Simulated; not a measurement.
## Hf7Ge8Te8: nudged elastic band (part 4 of 4)

Continued. System: Hf7Ge8Te8 (defect cell, 23 atoms in the cell). Method: DFT with PBE, PAW plane waves, no spin polarisation; cutoff 420 eV, 2×2×2 k-mesh, cold smearing of 0.15 eV. The structure derives from an entry of the Crystallography Open Database.

Geometry of the input (Å; fractional positions):
```
7.8589  0.0000  0.0000
0.0000  7.8589  0.0000
0.0000  0.0000  8.6306
Hf -0.0013  0.2542  0.2381
Hf 0.2523  -0.0012  0.7634
Te -0.0033  0.2501  0.6200
Te 0.2550  0.0002  0.3797
Ge -0.0018  -0.0012  0.0001
Ge 0.2467  0.2510  -0.0045
Hf 0.0028  0.7479  0.2398
Hf 0.2515  0.5017  0.7623
Te -0.0035  0.7465  0.6202
Te 0.2528  0.5010  0.3793
Ge 0.0012  0.4998  0.0015
Ge 0.2481  0.7513  -0.0037
Hf 0.7531  -0.0030  0.7613
Te 0.4963  0.2456  0.6193
Te 0.7483  -0.0024  0.3788
Ge 0.5029  -0.0025  0.0007
Ge 0.7522  0.2480  0.0015
Hf 0.5053  0.7509  0.2402
Hf 0.7504  0.4975  0.7549
Te 0.5013  0.7463  0.6139
Te 0.7520  0.5012  0.3772
Ge 0.4981  0.5028  0.0024
Ge 0.7489  0.7491  0.0008
```

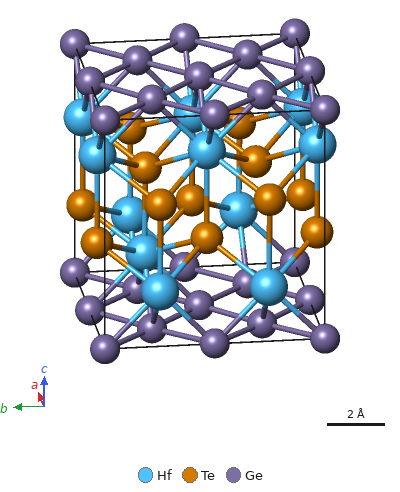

**Figure 1.** The input geometry (ball-and-stick view of the cell of the calculation, seen at an oblique angle).

## The last band as extended XYZ, continued
```
23
Lattice="7.8589 0.0000 0.0000 0.0000 7.8589 0.0000 0.0000 0.0000 8.6306" Properties=species:S:1:pos:R:3:forces:R:3 image=5 energy=-200260.90722
Hf   -3.4194    1.9608    1.9874   -1.9798  -0.0032   0.5911
Hf    1.9471    0.0331    6.6373    0.0515  -0.0410  -0.1540
Te    0.0506    1.9596    5.4891   -0.0072   0.0003   0.0283
Te    1.9900    0.1094    2.9806    0.1622   0.0184   0.0733
Ge   -0.0662   -0.0595    0.0560    0.1481  -0.0263  -0.0837
Ge    2.0597    1.9593    0.1932    0.1177  -0.0001  -0.2375
Hf    0.0686    5.8897    2.1876    0.0590  -0.0011  -0.1044
Hf    1.9471    3.8861    6.6372    0.0519   0.0423  -0.1543
Te    0.1282    5.8890    5.4082   -0.0637   0.0004  -0.0543
Te    1.9901    3.8116    2.9813    0.1622  -0.0201   0.0726
Ge   -0.0659    3.9783    0.0569    0.1472   0.0282  -0.0844
Ge    1.9812    5.8888    0.0271    0.0657   0.0004  -0.0843
Hf    5.9000   -0.0713    6.4347    0.1004   0.2178   0.1037
Te    3.8862    1.9596    5.4652    0.1361   0.0004  -0.0832
Te    5.9368   -0.1030    3.3114    0.0869   0.1703  -0.2137
Ge    3.9709   -0.0212    0.0015    0.0991  -0.0763  -0.1354
Ge    5.9674    1.9585   -0.2892   -0.0184   0.0032   0.9101
Hf    3.8927    5.8899    2.2169    0.1617  -0.0009  -0.0638
Hf    5.8999    3.9897    6.4356    0.1008  -0.2150   0.1006
Te    3.7718    5.8891    5.3728    0.2055   0.0006  -0.0684
Te    5.9367    4.0241    3.3122    0.0861  -0.1741  -0.2162
Ge    3.9701    3.9411    0.0017    0.1012   0.0764  -0.1366
Ge    5.8743    5.8888   -0.0269    0.0260  -0.0005  -0.0056
23
Lattice="7.8589 0.0000 0.0000 0.0000 7.8589 0.0000 0.0000 0.0000 8.6306" Properties=species:S:1:pos:R:3:forces:R:3 image=6 energy=-200261.84908
Hf   -3.9253    1.9598    2.1308    0.0000  -0.0001   0.0033
Hf    1.9593    0.0047    6.5209    0.0006  -0.0007  -0.0001
Te    0.0041    1.9598    5.4995    0.0001  -0.0002   0.0030
Te    1.9576    0.0064    3.1614   -0.0013   0.0010  -0.0008
Ge    0.0042   -0.0121    0.0227    0.0000  -0.0008  -0.0018
Ge    1.9759    1.9599    0.0227    0.0011  -0.0002  -0.0018
Hf    0.0042    5.8893    2.1308    0.0002   0.0000   0.0033
Hf    1.9594    3.9150    6.5208    0.0004   0.0006   0.0002
Te    0.0041    5.8892    5.3947    0.0002   0.0002  -0.0005
Te    1.9576    3.9132    3.1612   -0.0012  -0.0009  -0.0005
Ge    0.0042    3.9317    0.0227   -0.0002   0.0010  -0.0018
Ge    2.0045    5.8893   -0.0142   -0.0014   0.0000   0.0005
Hf    5.9079    0.0046    6.5209   -0.0005  -0.0004  -0.0003
Te    3.9337    1.9598    5.3946   -0.0003  -0.0002  -0.0003
Te    5.9097    0.0065    3.1611    0.0012   0.0010  -0.0004
Ge    3.9336   -0.0406   -0.0142   -0.0001   0.0014   0.0004
Ge    5.8910    1.9598    0.0226   -0.0006   0.0000  -0.0014
Hf    3.9337    5.8893    2.2089   -0.0003   0.0000  -0.0035
Hf    5.9079    3.9150    6.5210   -0.0005   0.0005  -0.0002
Te    3.9337    5.8892    5.3588   -0.0002   0.0003   0.0021
Te    5.9097    3.9132    3.1611    0.0012  -0.0011  -0.0005
Ge    3.9336    3.9602   -0.0142    0.0000  -0.0014   0.0005
Ge    5.8626    5.8893   -0.0142    0.0016   0.0000   0.0005
```

## Summary

- outcome: converged
- barrier, forward: 3.688 eV
- barrier, backward: 3.688 eV
- electrons treated: 422
- wall time: 54 min (CPU time 2.4 h)
- peak memory: 5.9 GiB

## Notes

Spin–orbit coupling is left out, which matters for Hf. The order of the saddle point was not checked.

Hardware used: 4 threads of Arm Neoverse N1. The host was shared, and the program was a development build.
